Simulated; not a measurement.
Here is a crystal structure:

```
CELL_PARAMETERS angstrom
5.11783 0.00000 0.00000
0.00000 5.11783 0.00000
0.00000 0.00000 5.11783
ATOMIC_POSITIONS crystal
Ce 0.00000 0.00000 0.00000
Ce 0.00000 0.50000 0.50000
Ce 0.50000 0.00000 0.50000
Ce 0.50000 0.50000 0.00000
```

> Say what kind of structure these coordinates give.

The element is cerium. It belongs to space group Fm-3m (No. 225) and has a face-centred cubic lattice. The structure is of the kind named face-centred cubic (Cu type). The cell holds four atoms. The neighbours of Ce are twelve Ce in a cuboctahedral arrangement at 3.62 Å. The bonds build a three-dimensional framework.

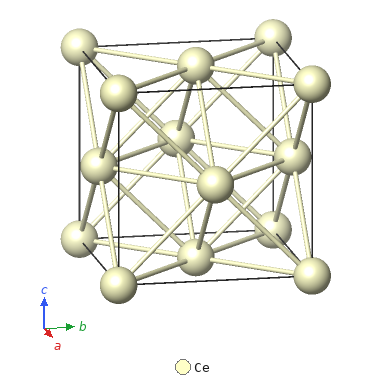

The figure gives a ball-and-stick picture of the atoms, viewed slightly off an axis. The edges of the conventional unit cell are marked. Colours: cerium light yellow.

It goes back to a structure as deposited in the Crystallography Open Database. The cell was then strained or its atoms displaced on purpose. An electronic-structure calculation with the program was run on it.

At this level of theory the cell isn't at rest (stretched, at -5 GPa), so its distances can differ from those at equilibrium, the more so the softer the solid.

The run behind this took 7.3 s (wall time) on one thread (processor not recorded). The program was a development build.
